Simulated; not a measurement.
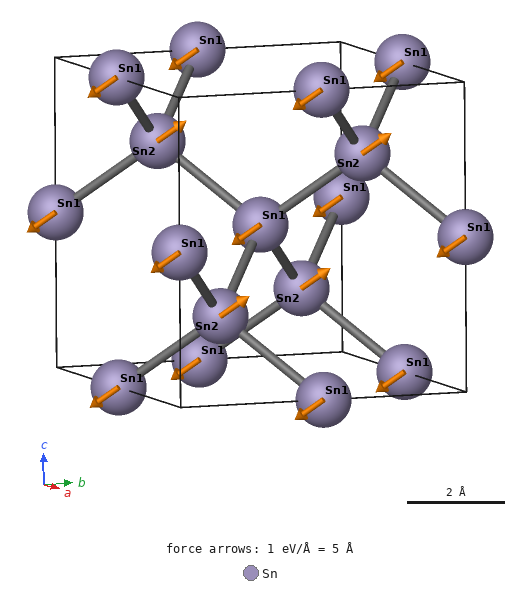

A changed version of solid Sn (set up in Fd-3m), with the computed forces as orange arrows. Besides, the cell is strained by −1.0 % along [1 1 1] and +0.5 % across it (volume 0.0 %). Style: ball-and-stick. Shown: the conventional cell (4 times the calculation's cell), slightly off an axis. Lengths and directions refer to the drawn axes.

Computed with DFT, LDA, PAW with the program's default frozen-core files, scalar-relativistic. (plane-wave cutoff 420 eV; k-point mesh 9 × 9 × 9; occupations fermi dirac; smearing width 0.03 eV; no spin polarisation)

> Describe the distortion and the response.

The atoms keep their fractional coordinates. No relaxation follows. It costs 1.5 meV per atom. Pressure: −0.4 GPa before, −0.3 GPa after. The principal stresses (compression positive) are 0.7 GPa along [1 1 1] and −0.8 GPa across it. The largest forces, 0.16 eV/Å, act on Sn1 and Sn2; on Sn2 it points along [1 1 1]. Some distances before and after: Sn–Sn 2.811 → 2.783 to 2.820 Å. The space group (tolerance 0.01 Å) goes from Fd-3m (No. 227) to R-3m (No. 166).

Run times: of two timed runs behind this (inputs of 2 atoms), the shorter took 7.5 s of wall time and the longer 18 s, on one thread of Arm Neoverse V1 or Arm Neoverse V2. The hosts were shared, so the times are rough. The program was a development build.
